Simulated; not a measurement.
**HfO2: single-point calculation**

The run: single-point calculation of HfO2 (3 atoms in the cell). Method and program: DFT PBE, scalar-relativistic, plane waves, PAW, no spin polarisation.

The structure derives from an entry of the Crystallography Open Database. It belongs to a series of runs on one base structure; here: strain -0.0750 x Voigt [0, 1, 0, 0, 0, 0], atoms carried along. Figures and captions count atoms from 1; the log counts them from 0 in places.

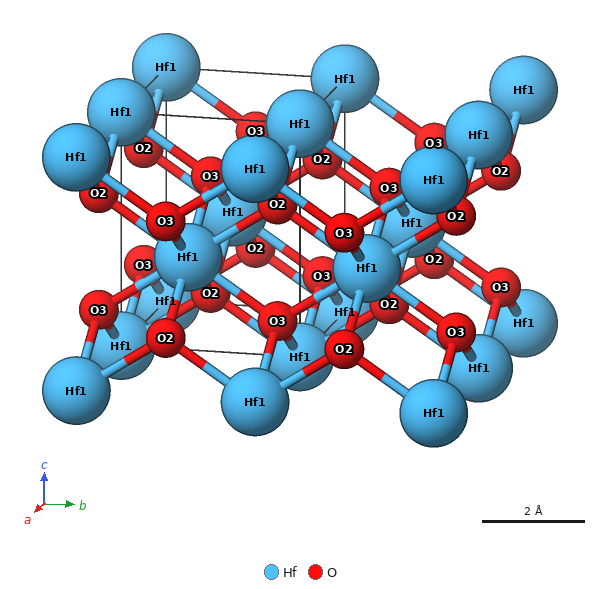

The structure as given in the input (ball-and-stick view of the cell 2 times as large as that of the calculation, set on its symmetry axes, repeated 2 × 2 × 1, seen slightly off an axis; atoms are numbered from 1 in the order of the input). An atom can appear more than once, as a periodic image.

Input:
```yaml
crystal:
  lattice:
    - [0.0, 2.3656875, 2.5575]
    - [2.5575, 0.0, 2.5575]
    - [2.5575, 2.3656875, 0.0]
  atoms:
    - { symbol: Hf, position: [0.0, 0.0, 0.0] }
    - { symbol: O, position: [0.25, 0.25, 0.25] }
    - { symbol: O, position: [0.75, 0.75, 0.75] }
basis:
  ecutwfc: 420
kpoints:
  mp_grid: { grid: [8, 8, 8] }
hamiltonian:
  xc: pbe
scf:
  occupations: { method: gaussian, width: 0.05 }
output:
  forces: true
  stress: true
  eigenvalues: true
  write_density: true
  write_potential: true
  elf: true
  volumetric_format: npy
```

Command:
```bash
dft run input.yaml --threads 1 --pin off --max-ram 2560MiB --backend cpu --events-out ev --progress --plain --runs-dir out
```

Output:
```
Engine: dft, x86_64-unknown-linux-gnu
Pseudopotentials: kind: paw
Pseudopotential: Hf, paw, valence charge 26, recommended cutoff 420 eV (normal), Hf.paw
Pseudopotential: O, paw, valence charge 6, recommended cutoff 420 eV (normal), O.paw
Functional definition: PBE
  parameter kappa = 0.804
  parameter beta = 0.06672455060314922
  exchange = pbe_x(kappa = kappa, mu = beta*pi^2/3)
  correlation = pbe_c(beta = beta)
Crystal: 3 atoms, lattice volume = 30.947 Å³
Basis set: ecut = 420 eV, 603 PW (Γ), exchange–correlation on 48×50×48 points (8 copies of the dense FFT grid, shifted against one another)
Bands: 23, of which v1, the nominal top of the filled ones, is band 19 counted from 1 (18 counted from 0)
Symmetry: 16 space group operations
Space group: I4/mmm (ITA 139), of the structure as read, at distance tolerance 3.1e-5 Å
k-points: 59 of 512
Non-local potential: Hf, projectors of the file, l = 0: 3, l = 1: 2, l = 2: 2, l = 3: 3
Non-local potential: O, projectors of the file, l = 0: 2, l = 1: 2, l = 2: 1
PAW form: soft (Blöchl's): semilocal exchange-correlation on the pseudo side does not see the compensation charge
PAW one-centre angular grid: Hf, 590 points (default); XC on 64 Gauss nodes
PAW one-centre angular grid: O, 110 points (default); XC on 64 Gauss nodes
Initial density: superposition of atomic densities (neutral atoms: chi_scale 0, normalization atom), corrected by the library's trained network
Initial wavefunctions: pseudopotential atomic-orbital guess
Functional: x = pbe(κ = 0.804, μ = 0.2195149727645171), c = pbe(β = 0.06672455060314922)
SCF iter   1: F=—  HF=-16861.094838 eV  |F-HF|=—  |Δ(HF+E_count)|=         —  Δρ=3.31e-3  dr2=2.69e-3  ethr=1.77e-3  ⟨swp⟩=4.7  Hψ=5003  notcnv=0
preconditioner: auto → none  [insulator: Δε(μ)=2.910 eV  Ē_g=18.479 eV  σ=0.050 eV  W_gap=1.00  n_scr=14 (ndim 8)  ℏωp=40.0 eV  f_vac=0.057  D(μ)=0.00/eV (n_scr^D=0)  ε∞_Penn≈5.7]
SCF iter   2: F=—  HF=-16861.095606 eV  |F-HF|=—  |Δ(HF+E_count)|=   7.69e-4  Δρ=2.39e-3  dr2=1.15e-3  ethr=7.07e-6  ⟨swp⟩=2.0  Hψ=2774  notcnv=0
SCF iter   3: F=—  HF=-16861.095488 eV  |F-HF|=—  |Δ(HF+E_count)|=   1.19e-4  Δρ=9.00e-4  dr2=1.16e-4  ethr=3.02e-6  ⟨swp⟩=2.0  Hψ=2168  notcnv=0
SCF iter   4: F=—  HF=-16861.095690 eV  |F-HF|=—  |Δ(HF+E_count)|=   2.02e-4  Δρ=1.23e-4  dr2=2.15e-6  ethr=3.04e-7  ⟨swp⟩=2.0  Hψ=2234  notcnv=0
SCF iter   5: F=—  HF=-16861.095713 eV  |F-HF|=—  |Δ(HF+E_count)|=   2.33e-5  Δρ=4.62e-5  dr2=3.71e-7  ethr=5.66e-9  ⟨swp⟩=2.0  Hψ=2477  notcnv=0
SCF iter   6: F=-16861.095713 eV  HF=-16861.095713 eV  |F-HF|=3.29e-8  |Δ(HF+E_count)|=   1.62e-7  Δρ=1.41e-5  dr2=2.37e-8  ethr=2.63e-10  ⟨swp⟩=9.2  Hψ=10136  notcnv=0
SCF 1 converged in 6 iterations: F = -16861.095713 eV  dr2 = 2.37e-8
  greatest PAW one-centre occupation: 0.999 electrons in one spin orbital (limit 2), on the Hf atom at site 0 (counted from 0), in its partial waves of l = 3
SCF converged after 6 iterations
Free energy (F): -16861.095713 eV
Harris-Foulkes:  -16861.095713 eV  (|F-HF|=3.29e-8)
Internal energy: -16861.095713 eV  (E = F + TS)
E sigma→0 (E₀):  -16861.095713 eV
Fermi energy:    19.239800 eV
--- Per-component energies (eV) ---
  E_band       = 97.837897
  E_kinetic    = 777.391403
  E_local      = -5580.494597  (includes V_loc(G=0)·N_el)
  E_nonlocal   = -1146.460207
  E_hartree    = 2575.611331
  E_xc         = -449.310338
  E_vxc        = -456.929762  (∫ρ·V_xc dr)
  E_paw        = -7243.921106  (= ΣΔE_a)
  E_vpaw       = 1353.105779  (= ΣTr[D̂ρ^β])
  E_aug_tail   = 0.005046  (compensation charges beyond the density's cutoff)
  E_ewald      = -5793.917246
  E_smearing   = -0.000000  (= −TS)
  E_closure    = 0.000000  (closes the sum)
  Σ components = -16861.095713   (vs F -16861.095713, Δ=0.00e0)
--- Forces (eV/Å), atoms counted from 1 ---
  atom   1  Hf    -0.00000000    -0.00000000     0.00000000
  atom   2  O     -0.00000000     0.00000000     0.00000000
  atom   3  O      0.00000000     0.00000000     0.00000000
  max |Σ_I F_I| component: 3.16e-30 eV/Å
--- Stress (GPa, compression-positive) ---
        6.694281      -0.000000       0.000000
       -0.000000      45.068450       0.000000
        0.000000       0.000000       6.694281
  P = ⅓ Tr σ = 19.4857 GPa (194.857 kbar)
--- Band table (eV; the first three rows and the last of 59) ---
  k-point 0: bands = ["-43.6736", "-12.2677", "-12.2209", "-12.2209", "-1.9649", "1.1940", "6.4587", "6.4606", "6.4606", "6.5388", "6.5388", "6.5410", "6.7732", "11.3651", "11.5158", "11.5158", "16.1746", "16.1746", "17.2923", "20.6709", "21.2053", "23.6779", "28.1031"]
  k-point 1: bands = ["-43.6708", "-12.3329", "-12.2508", "-12.2329", "-1.7295", "1.0297", "6.4612", "6.4647", "6.4659", "6.5314", "6.5333", "6.5397", "6.7150", "11.5861", "11.6624", "11.9531", "15.7812", "15.8929", "16.8867", "21.0558", "21.5250", "24.1965", "27.3600"]
  k-point 2: bands = ["-43.6640", "-12.5312", "-12.2715", "-12.2618", "-1.1826", "0.7055", "6.4663", "6.4722", "6.4814", "6.5176", "6.5209", "6.5403", "6.6183", "11.9945", "12.0541", "13.0164", "14.9902", "15.4333", "16.1095", "21.7278", "21.9155", "24.5981", "26.8544"]
  k-point 58: bands = ["-43.6448", "-12.8295", "-12.4086", "-12.4086", "-0.4215", "0.7130", "6.4853", "6.4853", "6.4993", "6.5024", "6.5238", "6.5238", "6.5604", "10.2830", "13.5097", "13.5097", "15.2765", "15.2765", "17.8087", "20.9886", "22.9157", "25.0266", "26.0628"]
```

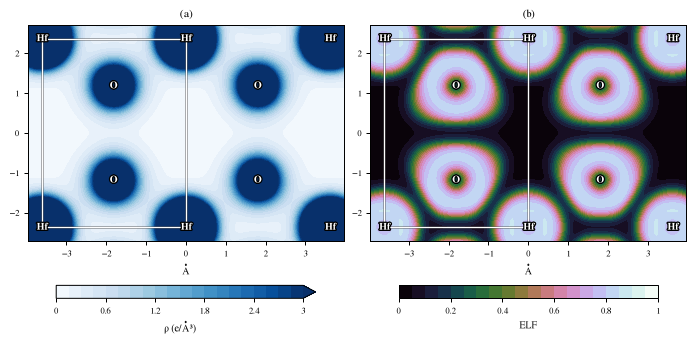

(a) valence pseudo-density; (b) ELF on the (100) plane of the conventional cell. Atoms in the plane: Hf and O. Hf–O (2.16 Å): the density is about 0.63 e/Å³ at the midpoint; the ELF peaks at about 0.85 in the valence shell of O, 0.6 Å from its nucleus, and drops to about 0.15 between the two atoms. Away from the nuclei the density in this plane falls to 0.02 e/Å³ at its lowest. The strong features right at Hf lie inside the PAW spheres (semicore, d or f shells) and say nothing about bonding. The fields are those of the smooth PAW valence density.

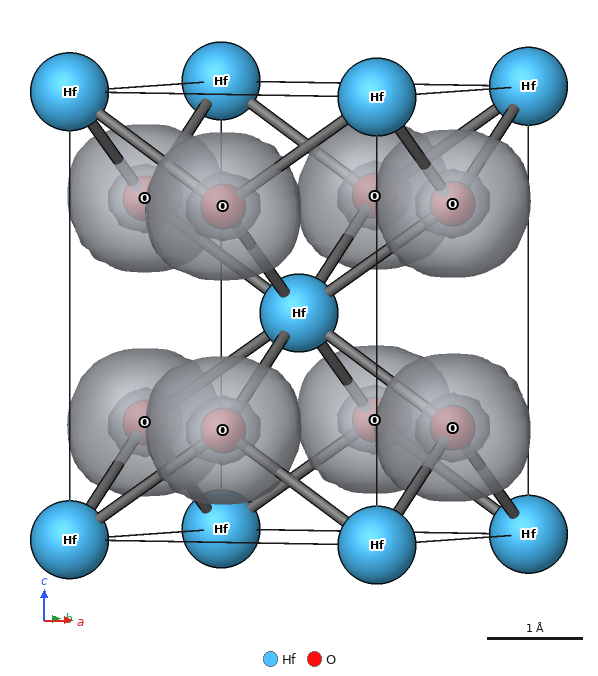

Isosurface of the electron localisation function at 0.7 (grey), seen at an oblique angle. Only the valence region is drawn (cores and ρ < 0.01 e/Å³ removed). Sticks mark near contacts. The outline is the cell set on symmetry axes. Values along some short contacts: Hf–O (2.16 Å): the ELF peaks at about 0.85 in the valence shell of O, 0.6 Å from its nucleus, and drops to about 0.15 between the two atoms.

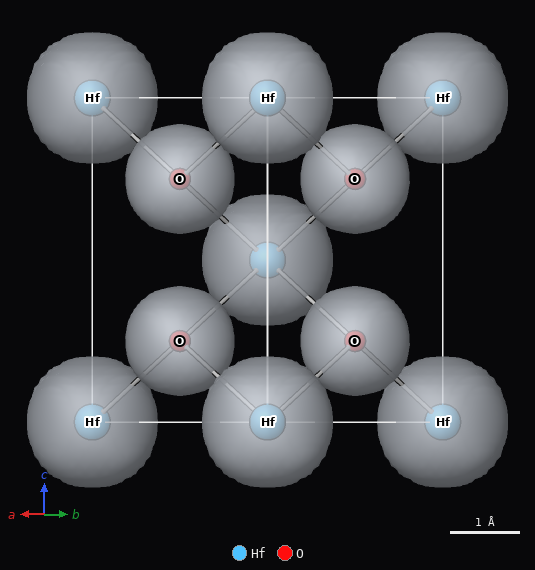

Isosurface of the valence electron density at 0.8 e/Å³ (grey), seen along [110]. Sticks mark near contacts. The outline is the cell set on symmetry axes. At this value the density breaks into separate islands; it holds about 85 % of the electrons treated as valence (semicore included). It is pinched off along the Hf–O (2.16 Å) contacts. On the grid the lowest density along these lines, outside the cores, is 0.59 e/Å³ (Hf–O, 2.16 Å).

Summary:

| quantity | value |
| --- | --- |
| outcome | converged |
| space group (tolerance 0.01 Å) | I4/mmm (139) |
| electrons treated | 38 |
| free energy | −16861.0957 eV |
| Fermi energy | 19.240 eV |
| gap on the k-point mesh | 2.86 eV |
| pressure | 19.49 GPa |
| largest force (length of the vector) | under 0.001 eV/Å |
| hardware | 1 thread of Intel Xeon (Sapphire Rapids), 32 GiB of memory available, shared host |
| wall time | 2 s |
| peak memory | 0.4 GiB |

Remarks:

Spin–orbit coupling is left out, which matters for Hf.
